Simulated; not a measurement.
## Electronic structure of MnNiGe in real space

```xyz
12
Lattice="6.0914 0.0000 0.0000 0.0000 3.6732 0.0000 0.0000 0.0000 7.0597" Properties=species:S:1:pos:R:3 pbc="T T T"
Mn    5.9003    0.9183    2.2681
Mn    3.2368    2.7549    5.7979
Mn    2.8546    0.9183    1.2618
Mn    0.1911    2.7549    4.7916
Ni    3.9138    2.7549    3.1041
Ni    5.2232    0.9183    6.6340
Ni    0.8681    2.7549    0.4258
Ni    2.1775    0.9183    3.9556
Ge    4.6213    2.7549    0.8891
Ge    1.4701    0.9183    6.1706
Ge    1.5756    2.7549    2.6408
Ge    4.5158    0.9183    4.4190
```

Space group Pnma; a structure from a database of computed crystals, not necessarily the ambient phase; computed pressure about −8 GPa in this cell; spin-polarised.

Level of theory: DFT PBEsol, scalar-relativistic, plane waves, PAW.

Core electrons are frozen (PAW), and the valence fields are smoothed inside the atomic spheres.

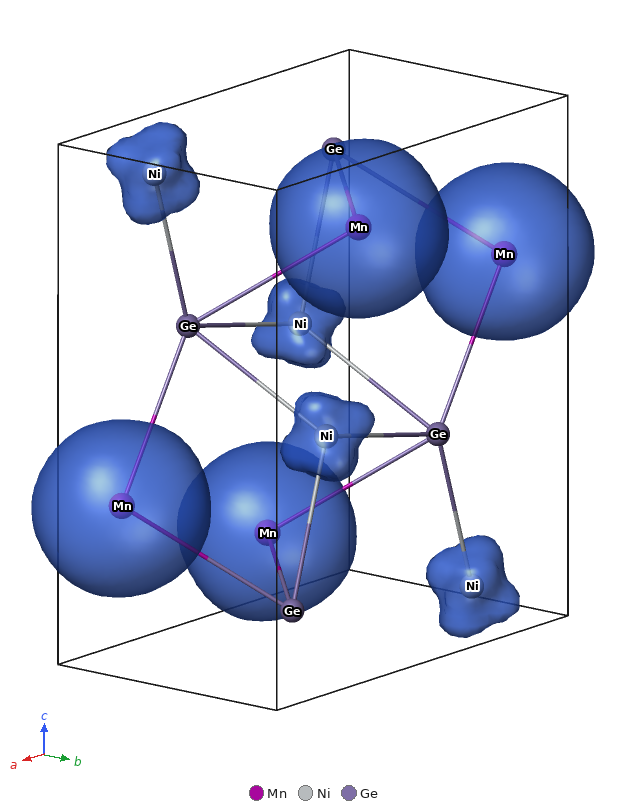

Figure 1. Isosurface of the spin density (up minus down) at +0.04 e/Å³ (blue), seen at an oblique angle. Sticks mark near contacts.

Question: Which atoms carry the moments, and with what signs?

Answer: The spin density sits on Mn: +3.0 μB (×4) in one cell of 12 atoms, with smaller moments on Ni (up to +0.10 μB) and Ge (up to −0.08 μB): parallel moments (a ferromagnetic arrangement) in this solution. The cell of the calculation (12 atoms) carries 12.0 μB of net spin moment.

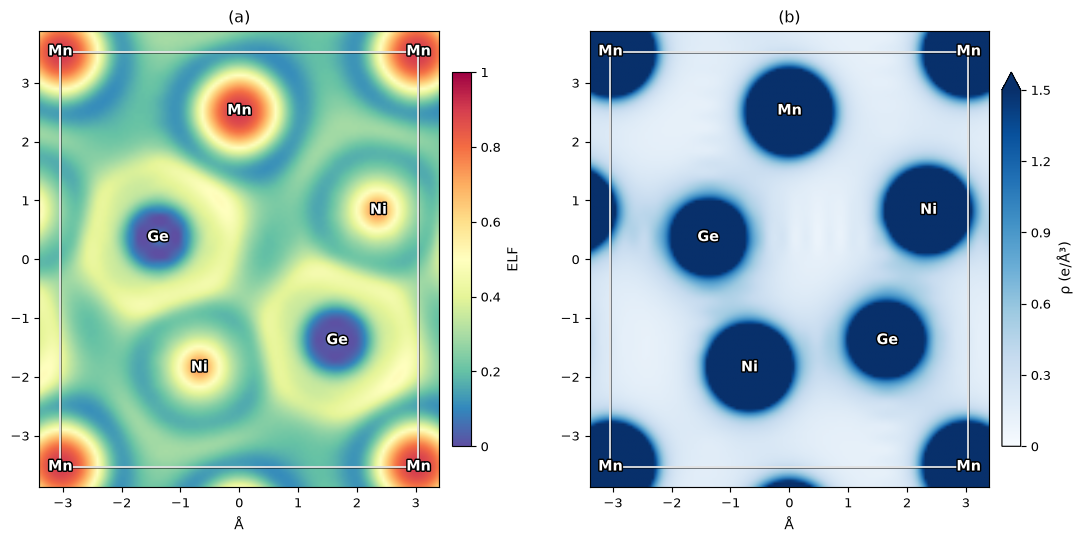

Figure 2. (a) ELF; (b) valence pseudo-density on the (010) plane of the conventional cell.

Question: Interpret the plot.

Answer:
- The plane passes through Mn, Ni and Ge nuclei.
- Ni–Ge (2.33 Å): ρ at the midpoint is about 0.47 e/Å³; the ELF is about 0.40 at the midpoint.
- Mn–Ge (2.56 Å): ρ at the midpoint is about 0.34 e/Å³; the ELF is about 0.40 at the midpoint.
- Ni–Ge (2.38 Å): ρ at the midpoint is about 0.41 e/Å³; the ELF is about 0.35 at the midpoint.
- Between the atoms the lowest density in this plane is 0.08 e/Å³.
- The features right at Mn and Ni lie inside the PAW spheres, where the map follows smoothed inner orbitals and isn't to be read closely.

Question: Metal or insulator at this level of theory?

Answer: It has no gap at the Fermi level at this level of theory.

Run time: the PBEsol single point behind this (12 atoms in its input) took 6 min on 2 threads of Arm Neoverse V1, with a peak memory of 2.5 GiB. Launch command: `dft run input.yaml --threads 2 --pin off --max-ram 3584MiB --backend cpu --events-out ev --progress --plain --runs-dir out`. The host was shared, and the program was a development build.
